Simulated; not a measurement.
Consider WN2.

Input file:

```
crystal:
  lattice:
    - [2.9408214836, 0.0, 0.0]
    - [-1.4704107418, 2.5468261128, 0.0]
    - [0.0, 0.0, 3.933369864]
  atoms:
    - { symbol: W, position: [0.6666666667, 0.3333333333, 0.5] }
    - { symbol: "N", position: [1.0, 0.0, 0.8182524167] }
    - { symbol: "N", position: [1.0, 0.0, 0.1817475833] }
basis:
  ecutwfc: 520.0
kpoints:
  mp_grid: { grid: [12, 12, 8] }
hamiltonian:
  xc: pbe
scf:
  occupations: { method: gaussian, width: 0.05 }
output:
  forces: true
  stress: true
  eigenvalues: true
  write_density: true
  write_potential: true
  elf: true
  volumetric_format: npy
```

Launched as:

```sh
dft run input.yaml --threads 1 --pin off --max-ram 2048MiB --backend cpu --events-out ev --progress --plain --runs-dir out
```

Below, planes, directions and counts refer to the conventional cell (a = 2.94 Å, b = 2.94 Å, c = 3.93 Å, α = 90.00°, β = 90.00°, γ = 120.00°).

Space group P-6m2; a structure from a database of computed crystals, not necessarily the ambient phase; changed on purpose from its base cell (shift of N2 along [0 0 1], its symmetry partners moved alike: +0.000 A in the relaxed cell; volume per atom at fixed shape 9.8200); computed pressure about −6 GPa in this cell.

The calculation used DFT PBE, scalar-relativistic, plane waves, PAW.

Q: What will maps of the valence pseudo-density and electron localisation function show?

A: W–N (2.11 Å): ρ at the midpoint is about 0.76 e/Å³; the ELF peaks at about 0.85 in the valence shell of N, 0.6 Å from its nucleus, and is about 0.25 at the midpoint.
W–W (2.94 Å): ρ is about 0.32 e/Å³ halfway; the ELF is about 0.30 at the midpoint (no localised pair shows between them).

Q: Metal or insulator at this level of theory?

A: It is gapped, with a Kohn–Sham gap of 1.1 eV at the computed k-points (the band edges may lie off the mesh, which would make the gap smaller).

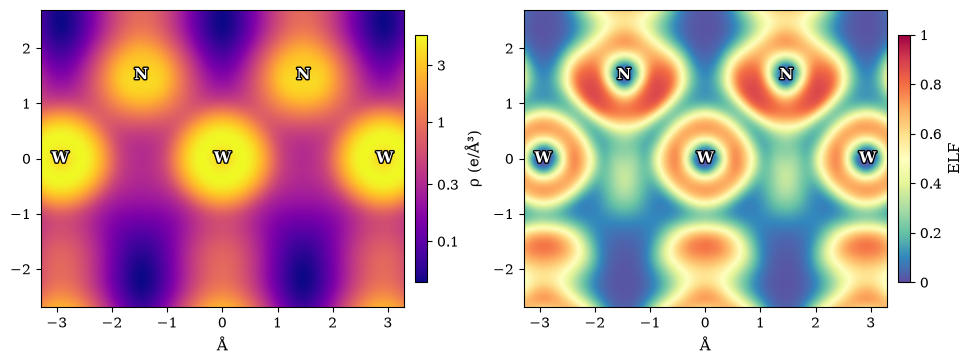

Computed valence pseudo-density and electron localisation function on the (101̄) plane of the conventional cell, in this order. Atoms just off the plane (N, 0.7 Å away) can leave unmarked features too.

The density is the valence pseudo-density of a PAW calculation; it isn't the true density close to the nuclei.

Cost: the PBE single point behind this (3 atoms in its input) took 3.1 s of wall time on one thread of Intel Xeon 6975P-C (Granite Rapids), with a peak memory of 0.42 GiB. The host was shared, and the program was a development build.
